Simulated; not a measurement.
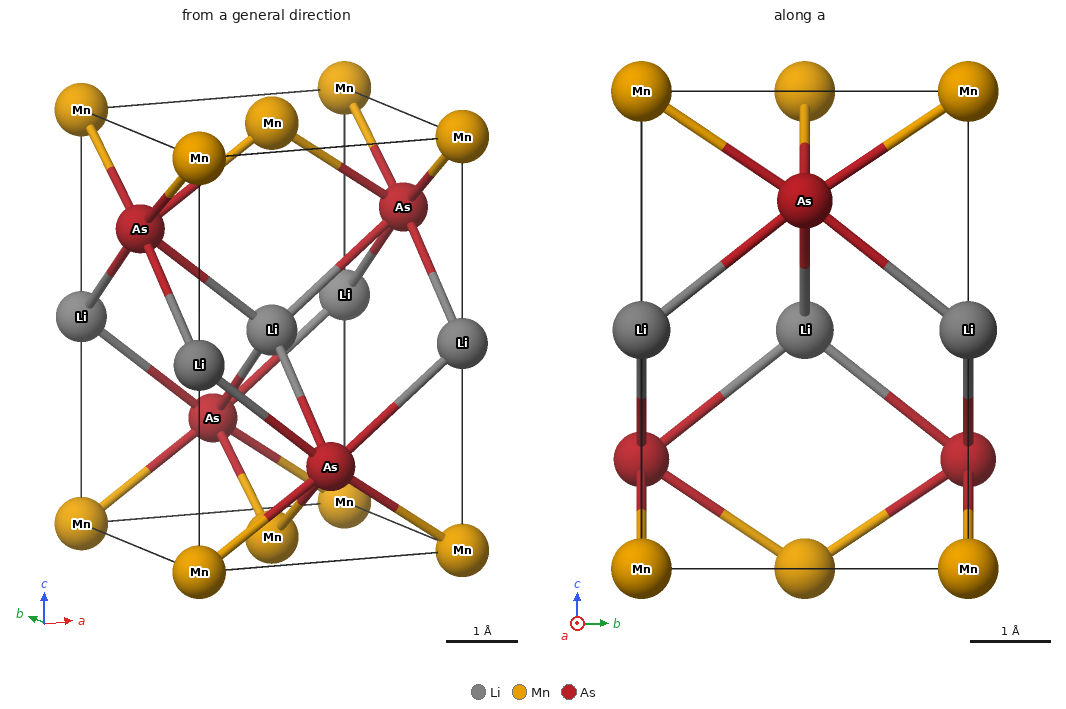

Crystal structure, ball-and-stick style, seen from a general direction and along the a axis. The parallelepiped is the conventional unit cell.

Bonding distances used: As–Li up to 3.21 Å, As–Mn up to 3.12 Å (cut-off distances).

Question: Work out the formula from the picture.

Answer: LiMnAs. The cell holds 2 Li, 2 Mn, 2 As, counting shared atoms by their share.

Question: What lattice type does the structure have?

Answer: Primitive tetragonal.

Question: Space group?

Answer: P4/nmm (No. 129), with Li on 2b, Mn on 2a and As on 2c.

The initial geometry was a structure as deposited in the Crystallography Open Database. The geometry comes from a coarse first relaxation with DFT PBE, scalar-relativistic, plane waves, PAW.

Time and hardware: the PBE cell relaxation behind this (6 atoms in its input) needed 42 s of wall time on 4 threads of Intel Xeon Platinum 8175M (Skylake/Cascade Lake), with a peak memory of 0.69 GiB. The host was shared with other jobs. The program was a development build.
